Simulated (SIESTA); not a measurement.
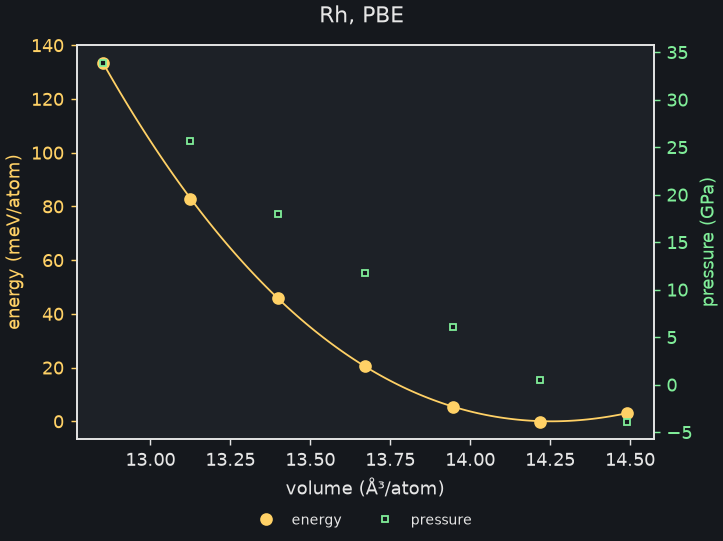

Energy and pressure against volume for Rh, space group Fm-3m (No. 225).

A third-order Birch–Murnaghan fit gives V0 = 14.25 Å³/atom, B0 = 254 GPa and B′ = 4.7. The energy is 134 meV/atom at volume 12.85 Å³/atom and 3 meV/atom at 14.49 Å³/atom; the lowest computed point is at volume 14.22 Å³/atom (0 meV/atom), in a single well. The pressure falls from 33.90 GPa at volume 12.85 Å³/atom to −3.88 GPa at 14.49 Å³/atom, and changes sign near 14.25 Å³/atom.

Method: DFT in numerical atomic orbitals with pseudopotentials, no spin polarisation; energies at scaled volumes of the given cell, shape and fractions fixed, counted from the fit's minimum, third-order Birch-Murnaghan fit (SIESTA 5.4.2). Level: PBE.

| setting | value |
| --- | --- |
| k mesh | 12×12×12 |
| occupations | Fermi–Dirac |
| smearing width | 0.05 eV |
| potentials | PseudoDojo 0.4 standard, converted to PSML, two zetas on semicore shells |
| program settings | basis DZP, mesh cutoff 800 Ry |

Cell as given: a = 2.684 Å, b = 2.684 Å, c = 2.684 Å, α = 60.00°, β = 60.00°, γ = 60.00°; 1 atom.

Limits of the calculation: mulliken charges mean little with such far-reaching orbitals.

The PBE equation of state behind this took 4.5 min (wall time) on one thread of Arm Neoverse V1. The host was shared with other jobs, which can slow a run.
